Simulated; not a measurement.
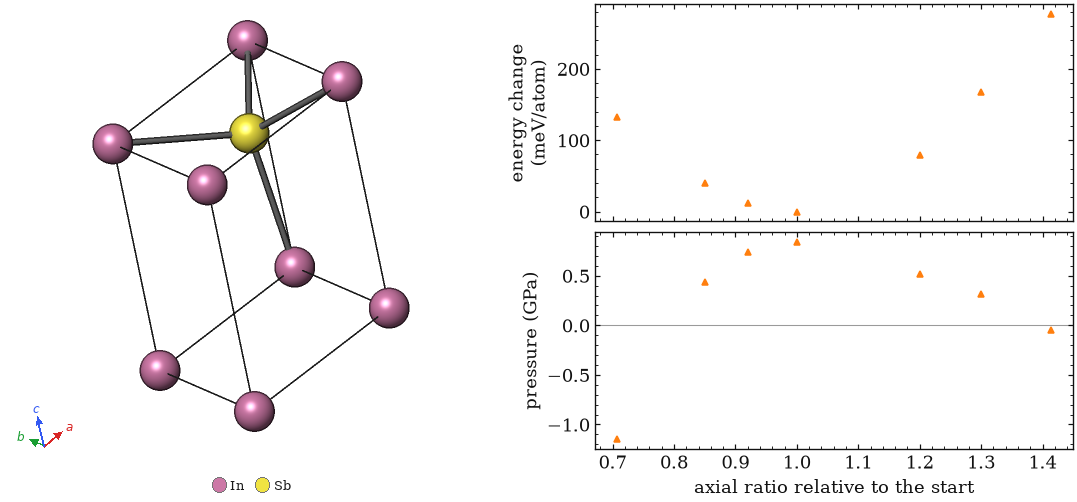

The plot gives the computed energy change and pressure against relative axial ratio for InSb, space group F-43m (No. 216). The cell is drawn beside the plot.

The given structure:
```yaml
crystal:
  lattice:
    - [0.00000, 3.23910, 3.23910]
    - [3.23910, 0.00000, 3.23910]
    - [3.23910, 3.23910, 0.00000]
  atoms:
    - { symbol: In, position: [0.00000, 0.00000, 0.00000] }
    - { symbol: Sb, position: [0.75000, 0.75000, 0.75000] }
```

Method: deformation of a crystal at fixed volume, lengths along the axis scaled against those across it, fractional coordinates fixed, by plane-wave density functional theory with PAW datasets, free energies less that of the undisturbed cell, pressure positive in compression; scalar-relativistic. Level: PBEsol, no spin polarisation.

| setting | value |
| --- | --- |
| wave cutoff | 420 eV |
| k mesh | 14×14×14 |
| occupations | Gaussian |
| smearing width | 0.15 eV |
| k shift | (0, 0, 0) (mesh steps) |
| start | as given |
| path | tetragonal |
| axis direction | (0, 0, 1) (Cartesian unit vector) |

The point at relative axial ratio 0.780 is left out of the plot. What does the calculation give there?

```
axial ratio relative to the start  energy change (meV/atom)  pressure (GPa)
                            0.780                        82          -0.154
```

Keep in mind: reference crystal is not relaxed.

Cost: 8 of the runs behind this (PBEsol single point; inputs of 2 atoms) took 37 s to 1.8 min of wall time each (median 85 s), on one thread of AMD EPYC (Zen 3). Launch command: `dft run input.yaml --threads 1 --pin off --max-ram 2560MiB --backend cpu --events-out ev --progress --plain --runs-dir out`. The hosts were shared with other jobs. The program was a development build.
